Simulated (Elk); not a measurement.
# Sn: 6 runs along one coordinate

System: Sn (Im-3m, 1 atom in the cell).
Method: Kohn-Sham DFT of a periodic cell, PBEsol, APW+lo converged, no spin polarisation (Elk 11.2.3 (patched build)).

The 6 runs differ only in the geometry, by an even scaling of the cell at fixed fractional positions. The structure derives from a Materials Project entry.

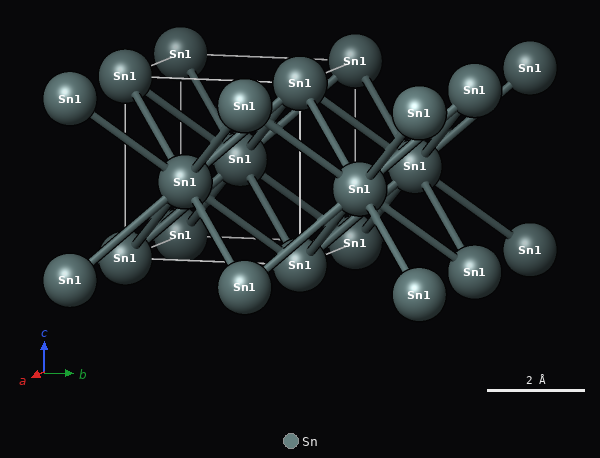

Figure 1. The structure of run 4 (ball-and-stick view of the cell 2 times as large as that of the calculation, set on its symmetry axes, repeated 2 × 2 × 1, seen slightly off an axis; atoms are numbered from 1 in the order of the input). An atom can appear more than once, as a periodic image.

### Input of run 4
```
tasks
  0

xctype
  22

rgkmax
  10.0

gmaxvr
  20.0

lmaxapw
  10

lmaxo
  8

nrmtscf
  1.5

nxlo
  2

lorbcnd
  .true.

nempty
  8

epspot
  1e-06

epsengy
  1e-05

maxscl
  120

stype
  3

swidth
  0.001837466

tforce
  .true.

sppath
  './'

avec
  -3.60408481054 3.60408481054 3.60408481054
  3.60408481054 -3.60408481054 3.60408481054
  3.60408481054 3.60408481054 -3.60408481054

atoms
  1
  'Sn.in'
  1
  0.0000000000 0.0000000000 0.0000000000   0.000 0.000 0.000

ngridk
  10 10 10
```

Command:
```bash
OMP_NUM_THREADS=2 elk
```

Run 2 has the same physical settings and fractional positions; its lattice vectors (Å) are:
```
  -1.869045    1.869045    1.869045
   1.869045   -1.869045    1.869045
   1.869045    1.869045   -1.869045
```

### Results, with one run withheld

| run | volume per atom (Å³) | free energy per atom, from the lowest run given (meV) |
| --- | --- | --- |
| 1 | 25.573 | 0.00 |
| 2 | 26.117 | ? |
| 3 | 26.661 | 1.70 |
| 4 | 27.749 | 16.33 |
| 5 | 28.293 | 27.62 |
| 6 | 28.837 | 41.20 |

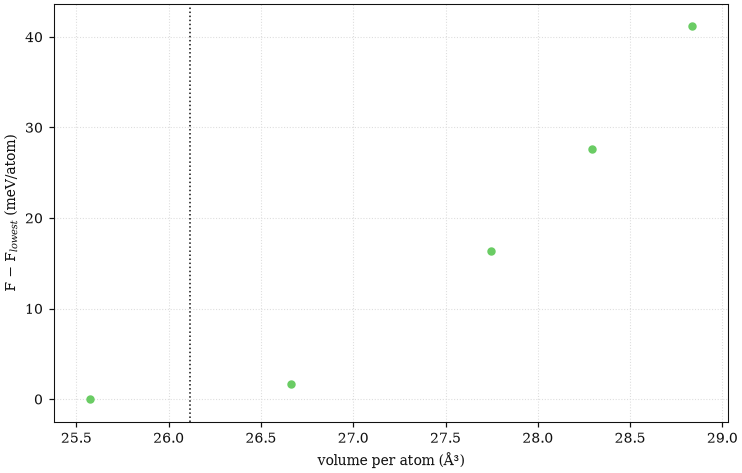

Figure 2. Free energy per atom of the runs given; the dotted line marks run 2.

What should run 2 give?

A cubic polynomial in V^(−2/3) (the Birch–Murnaghan form), fitted to the 5 runs given, misses them by at most 0.01 meV per atom. With x = V^(−2/3) − 0.11008 Å⁻², it reads F = 10.1 − 5674 x + 7.1341e+05 x² + 1.7654e+06 x³ (meV per atom). At run 2 it gives −0.96 meV per atom, and the run itself gives −0.99. The fit has its minimum at 25.980 Å³ per atom, where V d²F/dV² gives 52.3 GPa: the bulk modulus at this level, since symmetry fixes the shape and the positions.

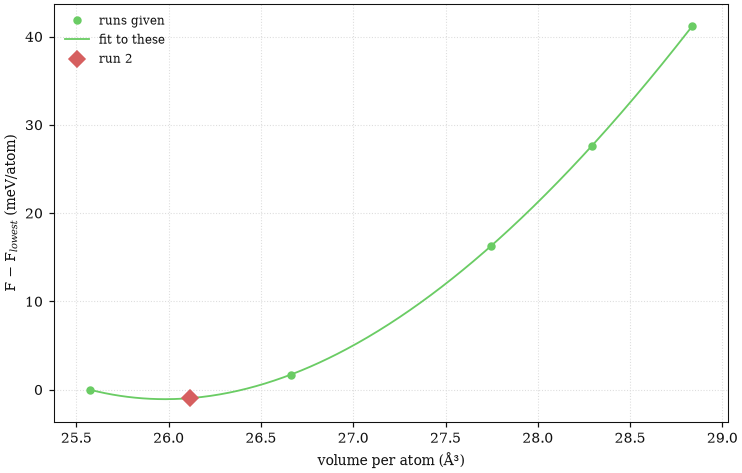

Figure 3. The fit and the withheld run.

### End of the output (run 2)
```
[...]
 Madelung                    :     -7507.6925724766
 xc potential                :     -213.75876469443
 exchange                    :     -159.53101622371
 correlation                 :     -3.0535994746306
 electron entropic           :    -0.24501709268361E-03
 total energy                :     -6176.3494272763



Charges :
 core                        :    30.00000000
 valence                     :    20.00000000
 interstitial                :    1.926457583
 muffin-tins (core leakage)
  species : 1 (Sn)
   atom 1                    :    48.07354242     (  0.6557308302E-04)
 total in muffin-tins        :    48.07354242
 total calculated charge     :    49.99995065
 total charge                :    50.00000000
 error                       :   0.4935377414E-04

┌──────────────────────────────┐
│ Self-consistent loop stopped │
└──────────────────────────────┘

Wrote STATE.OUT

Warning : forces can be off the total's slope at a low rgkmax or by a GGA

Forces :
 species :    1 (Sn)
  atom :    1
   Hellmann-Feynman          :     0.00000000   -0.00000000   -0.00000000
   IBS                       :     0.00000000    0.00000000    0.00000000
   total force               :     0.00000000    0.00000000    0.00000000
   total magnitude           :     0.00000000
```

Warnings of the run: forces can be off the total's slope: 2 to 8 per cent in diamond at rgkmax 7 and under, 4e-4 Ha/bohr in iron by PBE: check them with a larger rgkmax.

Time and hardware: 6 timed runs behind this (PBEsol equation of state) needed 13 to 14 s of wall time each (median 13 s), on 2 threads of Arm Neoverse V2. The hosts were shared, so the times are rough.
